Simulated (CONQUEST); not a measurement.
## A series of single points on Ca₃SnO

System: Ca₃SnO (5 atoms in the cell).
Method: Kohn-Sham DFT of a periodic cell, PBEsol, PseudoDojo NC PBEsol, no spin polarisation (CONQUEST 1.3).

The 7 runs differ only in the geometry, by an even scaling of the cell at fixed fractional positions. The structure derives from an entry of the Crystallography Open Database.

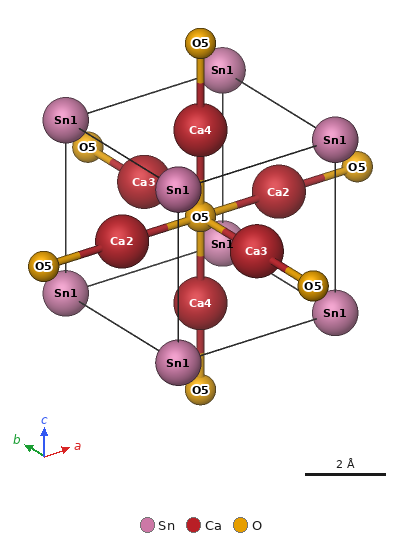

Figure 1. The structure of run 4 (ball-and-stick view of the cell of the calculation, seen at an oblique angle; bonded neighbours outside the cell are drawn too; atoms are numbered from 1 in the order of the input).

## Input of run 4
```
IO.Title Ca3SnO
IO.Coordinates coords.dat
IO.FractionalAtomicCoords T
IO.Iprint 2
IO.Iprint_init 1
General.NumberOfSpecies 3
General.PseudopotentialType hamann
AtomMove.TypeOfRun static
AtomMove.FullStress T
Grid.PointsAlongX 60
Grid.PointsAlongY 60
Grid.PointsAlongZ 60
DM.SolutionMethod diagon
Diag.MPMesh T
Diag.GammaCentred T
Diag.MPMeshX 6
Diag.MPMeshY 6
Diag.MPMeshZ 6
Diag.kT 0.00183747
minE.SCTolerance 1e-6
SC.MaxIters 100
IO.AtomChargeOutput T
%block ChemicalSpeciesLabel
1 118.710 Sn
2 40.080 Ca
3 16.000 O
%endblock
```

Command:
```bash
OMP_NUM_THREADS=1 Conquest
```

Lattice vectors (Å) and fractional positions of run 4:
```
   4.834000    0.000000    0.000000
   0.000000    4.834000    0.000000
   0.000000    0.000000    4.834000
Sn  0.000000  0.000000  0.000000
Ca  0.000000  0.500000  0.500000
Ca  0.500000  0.000000  0.500000
Ca  0.500000  0.500000  0.000000
O   0.500000  0.500000  0.500000
```

Run 5 has the same physical settings and fractional positions; its lattice vectors (Å) are:
```
   4.866014    0.000000    0.000000
   0.000000    4.866014    0.000000
   0.000000    0.000000    4.866014
```

## Results, with one run withheld

```tsv
run	volume per atom (Å³)	free energy per atom, from the lowest run given (meV)	pressure (GPa)
1	21.236	3.08	1.88
2	21.688	0.00	0.20
3	22.140	1.36	−0.91
4	22.592	4.82	−1.77
5	23.044	?	?
6	23.495	20.22	−3.61
7	23.947	32.19	−4.72
```

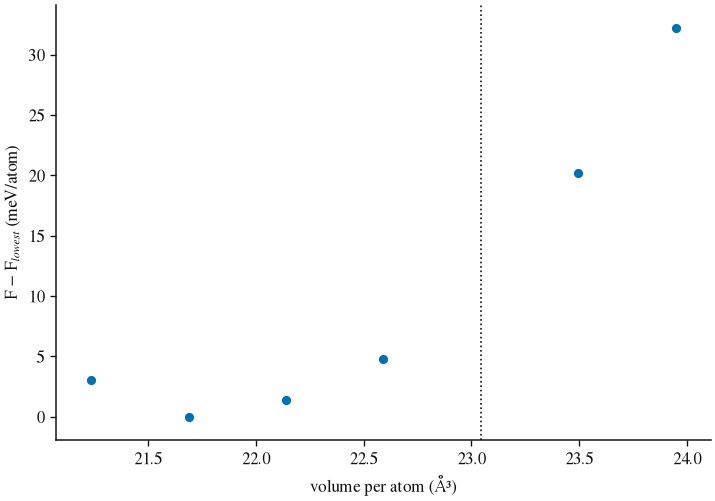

Figure 2. Free energy per atom of the runs given; the dotted line marks run 5.

Fit the runs given and predict run 5.

A cubic polynomial in V^(−2/3) (the Birch–Murnaghan form), fitted to the 6 runs given, misses them by at most 0.40 meV per atom. With x = V^(−2/3) − 0.12554 Å⁻², it reads F = 3.5807 − 2637.6 x + 5.3457e+05 x² − 3.8716e+06 x³ (meV per atom). At run 5 it gives 11.27 meV per atom, and the run itself gives 11.49. The slope of the fit gives a pressure −dF/dV of −2.79 GPa there, and the run prints −2.79 GPa. The fit has its minimum at 21.817 Å³ per atom, where V d²F/dV² gives 54.1 GPa: the bulk modulus at this level, since symmetry fixes the shape and the positions.

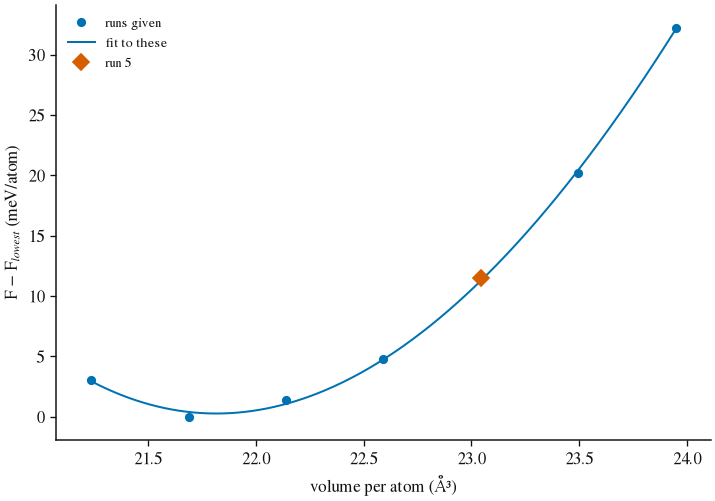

Figure 3. The fit and the withheld run.

## Some lines of the output (run 5)
```
[...]
          DFT Total Energy                 :      -211.234931027686400 Ha
          Free Energy (E-TS)               :      -211.236487020958265 Ha
          DFT Total Energy                 :      -211.231090978141424 Ha
          Free Energy (E-TS)               :      -211.235207286464686 Ha
          DFT Total Energy                 :      -211.235119338044171 Ha
          Free Energy (E-TS)               :      -211.235206183268190 Ha
          DFT Total Energy                 :      -211.235117060625242 Ha
          Free Energy (E-TS)               :      -211.235203500200100 Ha
          DFT Total Energy                 :      -211.235125575434608 Ha
          Free Energy (E-TS)               :      -211.235203007351032 Ha
          DFT Total Energy                 :      -211.235126490862882 Ha
      | Free Energy as E-TS      =      -211.235203007351032 Ha
      |* DFT total energy        =      -211.235126490862882 Ha
    force: Average pressure:     -2.78881073 GPa
```

Notes: Further notes kept with the run: readDiagInfo: matrix size is a prime number 73; readDiagInfo: prime: set block_size_c = block_size_r = 1. With a small basis of atomic orbitals these values can differ much from converged plane-wave results.

Cost: 7 timed runs behind this (PBEsol equation of state) took 2.7 to 3.4 min of wall time each (median 2.9 min), on one thread of Intel Xeon 6975P-C (Granite Rapids). The hosts were shared with other jobs, which can slow a run.
